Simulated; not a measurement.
# Cd27Te26N (cell with a defect): what the fields show

Cd27Te26N (cell with a defect), 54 atoms, a = 14.04 Å, b = 14.04 Å, c = 14.04 Å, α = 60.00°, β = 60.00°, γ = 60.00°.

The program warned that a starting moment wasn't kept; spin-polarised, but the moments vanished.

Level of theory: DFT PBE, scalar-relativistic, plane waves, PAW.

Core electrons are frozen (PAW), and the valence fields are smoothed inside the atomic spheres.

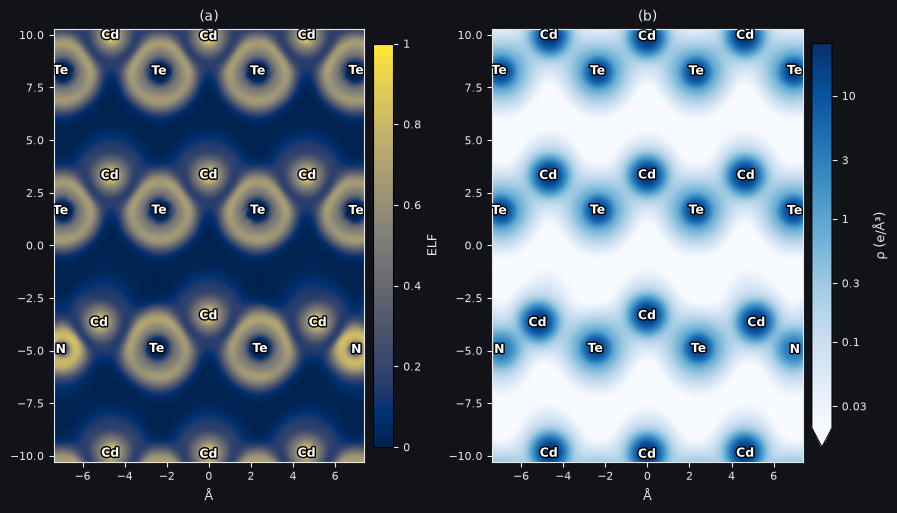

Figure 1. (a) electron localisation function; (b) valence electron density on the (101̄) plane of the calculation cell.

> What does the map show?

- The section cuts through Cd, N and Te sites.
- Cd–N (2.23 Å): ρ at the midpoint is about 0.52 e/Å³; the ELF peaks at about 0.85 in the valence shell of N, 0.7 Å from its nucleus, and is about 0.20 at the midpoint: no localised pair shows between them.
- Cd–Te (2.87 Å): ρ is about 0.32 e/Å³ halfway; the ELF is about 0.50 at the midpoint and 0.15 at its lowest between the atoms.
- Cd–Te (2.90 Å): ρ at the midpoint is about 0.31 e/Å³; the ELF peaks at about 0.70 in the valence shell of Te, 1.2 Å from its nucleus, and drops to about 0.15 between the two atoms.
- Cd–Te (3.01 Å): ρ at the midpoint is about 0.25 e/Å³; the ELF peaks at about 0.70 in the valence shell of Te, 1.2 Å from its nucleus, and drops to about 0.15 between the two atoms.
- Between the atoms the lowest density in this plane is 0.005 e/Å³.
- The features right at Cd lie inside the PAW spheres, where the map follows smoothed inner orbitals and isn't to be read closely.

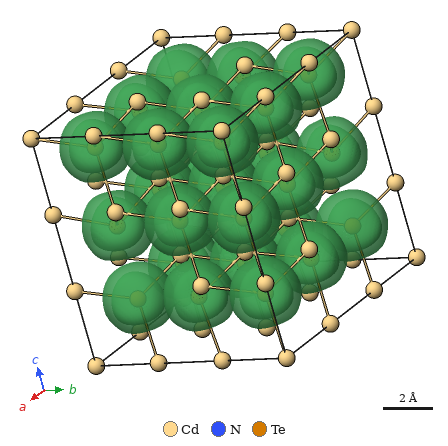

Figure 2. Isosurface of the ELF at 0.6 (green), seen slightly off an axis. Only the valence region is drawn (cores and ρ < 0.01 e/Å³ removed). Sticks mark near contacts.

> Describe the localisation domains.

At this value the surface marks out one region wrapped around N (its valence shell) and 26 regions wrapped around Te (the valence shell of each), counted in one cell of 54 atoms. Regions shared between cells count once.

> Does the calculation give a band gap?

It has no gap at the Fermi level at this level of theory.

Cost: the PBE relaxation behind this (54 atoms in its input) took 57 min of wall time on 8 threads of Intel Xeon Platinum 8259CL (Skylake/Cascade Lake), with a peak memory of 16 GiB. Command: `dft run input.yaml --threads 8 --pin off --max-ram 20480MiB --backend cpu --events-out ev --progress --plain --runs-dir out`. The host was shared, so the time is rough. The program was a development build.
